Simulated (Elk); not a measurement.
# A series of single points on TiAl

System: TiAl (P4/mmm, 2 atoms in the cell).
Method: Kohn-Sham DFT of a periodic cell, PBEsol, APW+lo converged, no spin polarisation (Elk 11.2.3 (patched build)).

The 6 runs differ only in the geometry, by an even scaling of the cell at fixed fractional positions. The structure derives from an entry of the Crystallography Open Database.

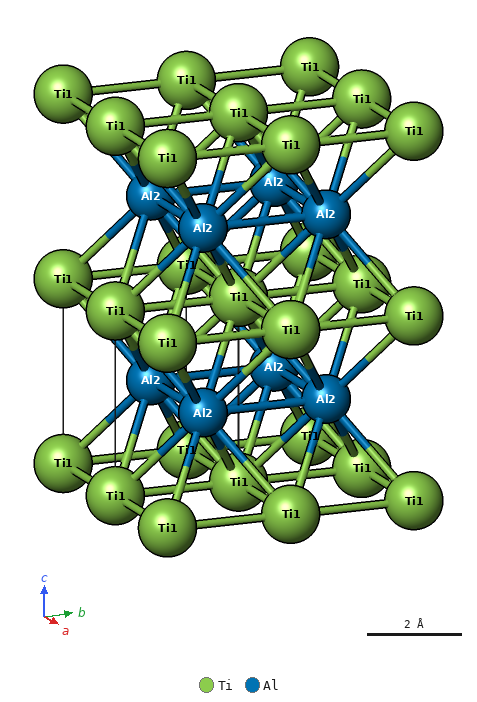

Figure 1. The structure of run 4 (ball-and-stick view of the cell of the calculation, repeated 2 × 2 × 2, seen slightly off an axis; atoms are numbered from 1 in the order of the input). An atom can appear more than once, as a periodic image.

## Input of run 4
```
tasks
  0

xctype
  22

rgkmax
  10.0

gmaxvr
  20.0

lmaxapw
  10

lmaxo
  10

nrmtscf
  1.5

nxlo
  2

lorbcnd
  .true.

nempty
  8

epspot
  1e-06

epsengy
  1e-05

maxscl
  120

stype
  3

swidth
  0.001837466

tforce
  .true.

sppath
  './'

avec
  5.39722904720 0.00000000000 0.00000000000
  0.00000000000 5.39722904720 0.00000000000
  0.00000000000 0.00000000000 7.72138738444

atoms
  2
  'Ti.in'
  1
  0.0000000000 0.0000000000 0.0000000000   0.000 0.000 0.000
  'Al.in'
  1
  0.5000000000 0.5000000000 0.5000000000   0.000 0.000 0.000

ngridk
  9 9 7
```

Command:
```bash
OMP_NUM_THREADS=2 elk
```

Run 5 has the same physical settings and fractional positions; its lattice vectors (Å) are:
```
   2.874637    0.000000    0.000000
   0.000000    2.874637    0.000000
   0.000000    0.000000    4.112515
```

## Results, with one run withheld

| run | volume per atom (Å³) | free energy per atom, from the lowest run given (meV) |
| --- | --- | --- |
| 1 | 15.358 | 4.23 |
| 2 | 15.685 | 0.00 |
| 3 | 16.012 | 1.02 |
| 4 | 16.665 | 16.81 |
| 5 | 16.992 | ? |
| 6 | 17.319 | 48.13 |

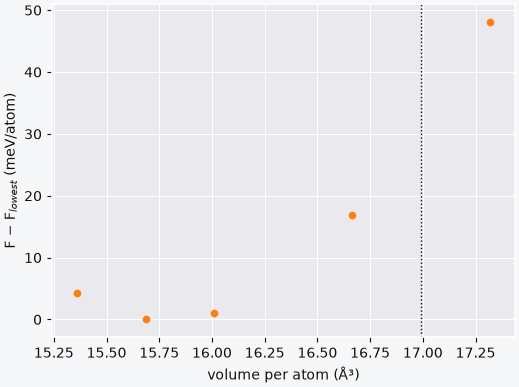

Figure 2. Free energy per atom of the runs given; the dotted line marks run 5.

Fit the runs given and predict run 5.

A cubic polynomial in V^(−2/3) (the Birch–Murnaghan form), fitted to the 5 runs given, misses them by under 0.01 meV per atom. With x = V^(−2/3) − 0.15630 Å⁻², it reads F = 3.4795 − 2799 x + 5.2926e+05 x² − 80874 x³ (meV per atom). At run 5 it gives 30.72 meV per atom, and the run itself gives 30.72. The fit has its minimum at 15.781 Å³ per atom, where V d²F/dV² gives 121 GPa. Cell shape and fractional positions are held, so this is the stiffness under even scaling; the relaxed bulk modulus wasn't computed.

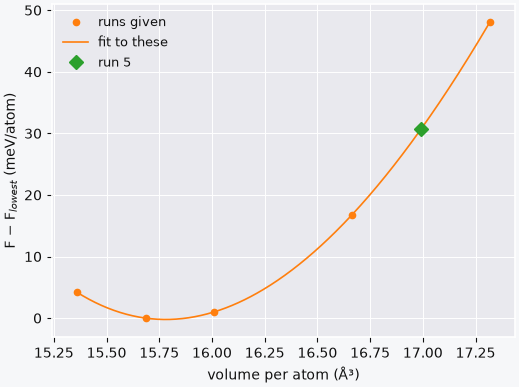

Figure 3. The fit and the withheld run.

## End of the output (run 5)
```
[...]
 core                        :    14.00000000
 valence                     :    21.00000000
 interstitial                :    3.413695702
 muffin-tins (core leakage)
  species : 1 (Ti)
   atom 1                    :    20.33440759     ( -0.7573473937E-06)
  species : 2 (Al)
   atom 1                    :    11.25189670     (  0.4832229701E-03)
 total in muffin-tins        :    31.58630430
 total calculated charge     :    34.99951663
 total charge                :    35.00000000
 error                       :   0.4833667391E-03

┌──────────────────────────────┐
│ Self-consistent loop stopped │
└──────────────────────────────┘

Warning : core states of species 2 leak from the muffin-tin :   0.4832229701E-03

Wrote STATE.OUT

Warning : forces can be off the total's slope at a low rgkmax or by a GGA

Forces :
 species :    1 (Ti)
  atom :    1
   Hellmann-Feynman          :     0.00000000    0.00000000    0.00000000
   IBS                       :     0.00000000    0.00000000    0.00000000
   total force               :     0.00000000    0.00000000    0.00000000
   total magnitude           :     0.00000000
 species :    2 (Al)
  atom :    1
   Hellmann-Feynman          :    -0.00000000    0.00000000    0.00000000
   IBS                       :     0.00000000    0.00000000    0.00000000
   total force               :     0.00000000    0.00000000    0.00000000
   total magnitude           :     0.00000000
```

Warnings of the run: core states of species 2 leak from the muffin-tin; forces can be off the total's slope: 2 to 8 per cent in diamond at rgkmax 7 and under, 4e-4 Ha/bohr in iron by PBE: check them with a larger rgkmax.

Run times: 6 timed runs behind this (PBEsol equation of state; inputs of 2 atoms) took 74 to 82 s of wall time each (median 78 s), on 2 threads of Arm Neoverse V1. The hosts were shared with other jobs.
